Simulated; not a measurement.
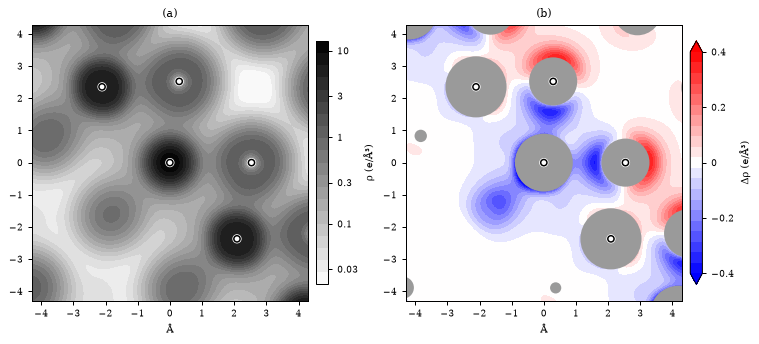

A point defect in MoS2, in a 48-site supercell (relaxed): (a) valence pseudo-density and (b) its difference from the perfect crystal, on a plane through the defect site (centre) and two of its neighbours; periodic copies of the defect may show near the edges. Circles mark nuclei; grey discs cover the cores in (b).

Host space group R3m; k mesh 2×1×1, Gaussian smearing of 0.05 eV; spin-polarised. Periodic copies of the defect are only 6.3 Å apart, so its states may overlap. The defect started at one place with small seeded moments; other sites and spin states weren't tried.

The calculation used an electronic-structure code, DFT PBE, scalar-relativistic, plane waves, PAW.

Question: Which defect is it: a sulfur vacancy, interstitial Li or In on a molybdenum site?

Answer: In on a molybdenum site: the site holds an atom whose density differs from that of its host twins. Counted by group (filled d shells left out), the cell holds 3 valence electrons fewer than the perfect one, and a moment of 1.0 μB.

Run times: 3 timed runs behind this (inputs of 48 atoms) took 12 s to 6.1 min of wall time each, on 4 threads of Arm Neoverse N1. Launch command: `dft run input.yaml --threads 4 --pin off --max-ram 10240MiB --backend cpu --events-out ev --progress --plain --runs-dir out`. The machines were shared, and the program was a development build.
